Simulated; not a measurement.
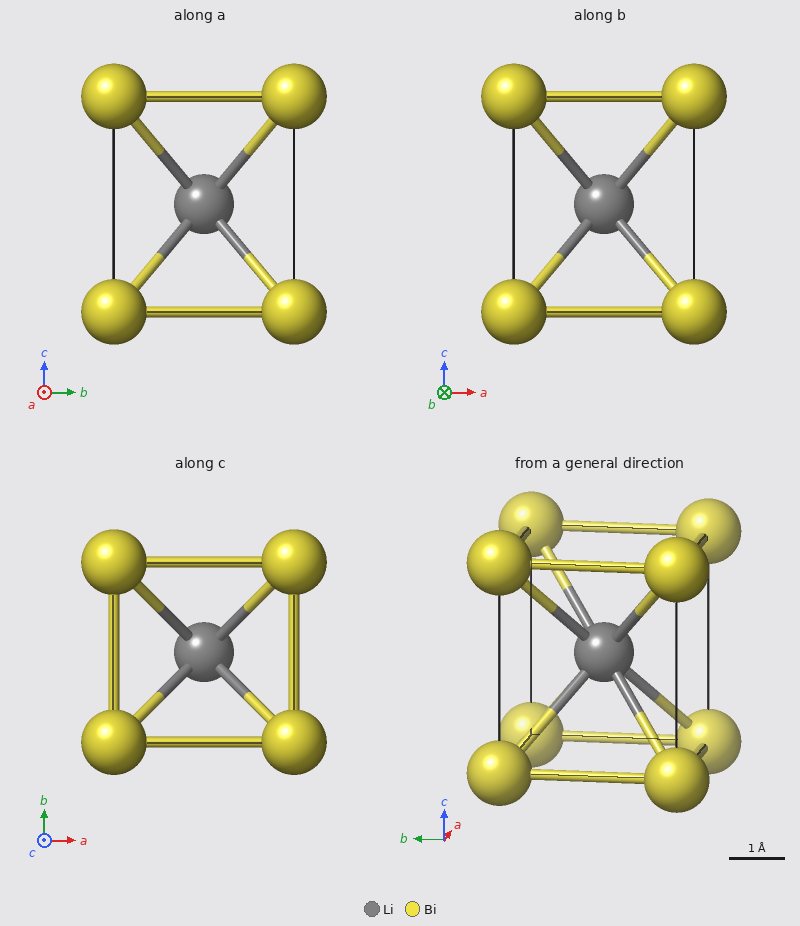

The crystal in a ball-and-stick representation, seen along the a axis, along the b axis, along the c axis and from a general direction. The lines enclose the conventional unit cell; boundary atoms appear with their images.

Question: Work out the formula from the picture.

Answer: LiBi. The cell holds 1 Li, 1 Bi, counting shared atoms by their share.

Question: To which lattice type does it belong?

Answer: Primitive tetragonal.

Question: Identify the space group.

Answer: P4/mmm (No. 123), with Li on 1d and Bi on 1a.

Question: What are the neighbours of Li?

Answer: Eight Bi in a distorted cubic arrangement at about 3.1 Å.

Question: How do the bonded atoms link up through the crystal?

Answer: With all bonds counted the structure is a three-dimensional framework. Leaving out the bonds to Li, what remains is Bi layers parallel to (001).

The structure was taken from a structure listed in the Materials Project. The cell was then strained or its atoms displaced on purpose. It was run through an electronic-structure code as a DFT input.

Time and hardware: the PBEsol single point behind this (2 atoms in its input) took 7.1 s of wall time on one thread (processor not recorded). The program was a development build.
